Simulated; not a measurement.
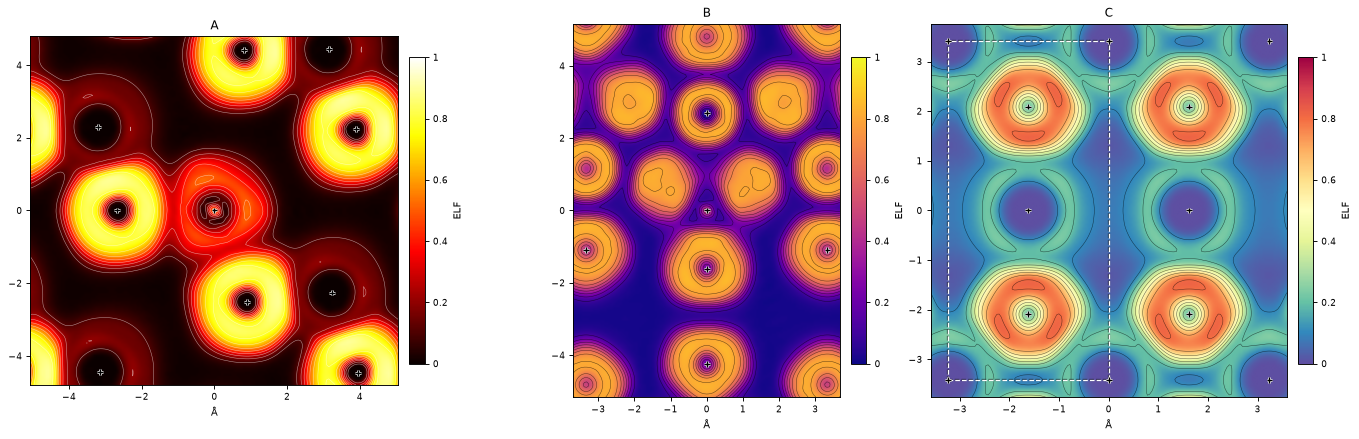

The ELF of 3 systems, each on a plane through atoms (crosses mark nuclei in the plane).

All numbers below come from DFT PBE, scalar-relativistic, plane waves, PAW.

System 1: Zr6Si6O23 (cell charge +2, with a compensating background) (cell with a defect), the (100) plane of the calculation cell. The program warned that a starting moment wasn't kept; spin-polarised, but the moments vanished.

System 2: SnO2, the (11̄0) plane of the conventional cell. Space group P4₂/mnm; a cell that goes back to a database of computed crystals (as listed there, or changed since), not necessarily the ambient phase.

```
Sn O
1.0
     4.82719    0.00000    0.00000
     0.00000    4.82719    0.00000
     0.00000    0.00000    3.23815
Sn O
2 4
Direct
  0.50000 0.50000 0.50000
  0.00000 0.00000 0.00000
  0.19342 0.80658 0.50000
  0.80658 0.19342 0.50000
  0.30658 0.30658 0.00000
  0.69342 0.69342 0.00000
```

System 3: Zn15BiS16 (cell charge +1, with a compensating background) (cell with a defect), the (001) plane of the calculation cell. 

**Match each panel to its system.**

Panel A is system 3, Zn15BiS16: the plane holds Bi, Zn and S. Zn–S (2.33 Å): the ELF peaks at about 0.90 in the valence shell of S, 0.9 Å from its nucleus, and is about 0.55 at the midpoint. Panel B is system 1, Zr6Si6O23: the plane holds Zr, Si and O. Si–O (1.63 Å): the ELF peaks at about 0.85 between the atoms (a polar covalent bond). Panel C is system 2, SnO2: the plane holds Sn and O. Sn–O (2.09 Å): the ELF peaks at about 0.80 in the valence shell of O, 0.6 Å from its nucleus, and is about 0.25 at the midpoint; no shared electron pair shows on this line.

Wall time of the runs: PBE cell relaxation (6 atoms), 6.6 s; PBE relaxation (2 runs, 32 to 35 atoms), 25 s to 3.3 min each. They ran on 8 threads of Arm Neoverse V1 or Arm Neoverse V2. Launch command: `dft run input.yaml --threads 8 --pin off --max-ram 16384MiB --backend cpu --events-out ev --progress --plain --runs-dir out`. Each time covers all that its run computed. The hosts were shared with other jobs. The program was a development build.
